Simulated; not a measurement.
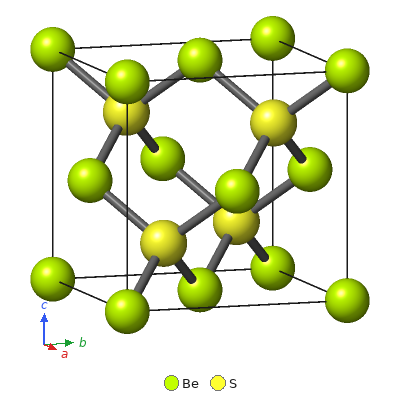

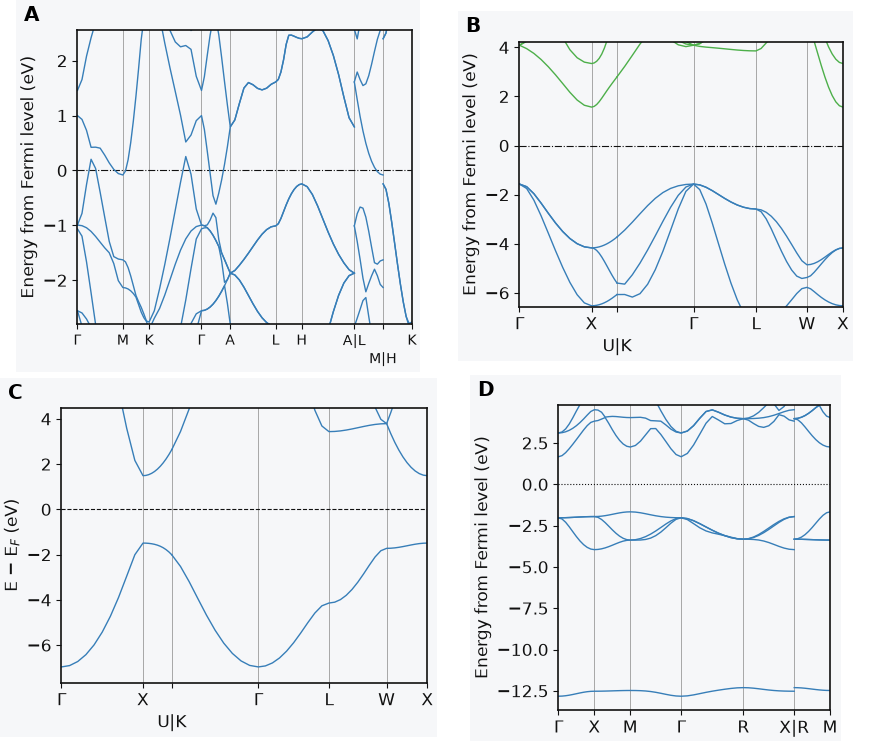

The first picture shows a structure, the second four computed band structures of different materials (energies from the Fermi level, put mid-gap where there is a gap). The structure was calculated with DFT, PBE, plane waves, PAW, no spin polarisation.

**Which plot belongs to the structure shown?**

B. The structure is BeS, space group F-43m, 2 atoms in the cell, and the calculation gives a gap of 3.1 eV. The others: A is AlAs, space group P6_3/mmc, 4 atoms in the cell, h-MgO (five-fold) type (PBE, metal); C is LiH, space group Fm-3m, 2 atoms in the cell (PBE, gap 3.0 eV); D is KI, space group Pm-3m (No. 221), 2 atoms in the cell, CsCl type (PBE, gap 3.3 eV).

Cost: 4 timed runs behind this (PBE band structure; inputs of 2 to 4 atoms) took 0.69 to 22 s of wall time each, on 2 threads (processor not recorded). The program was a development build.
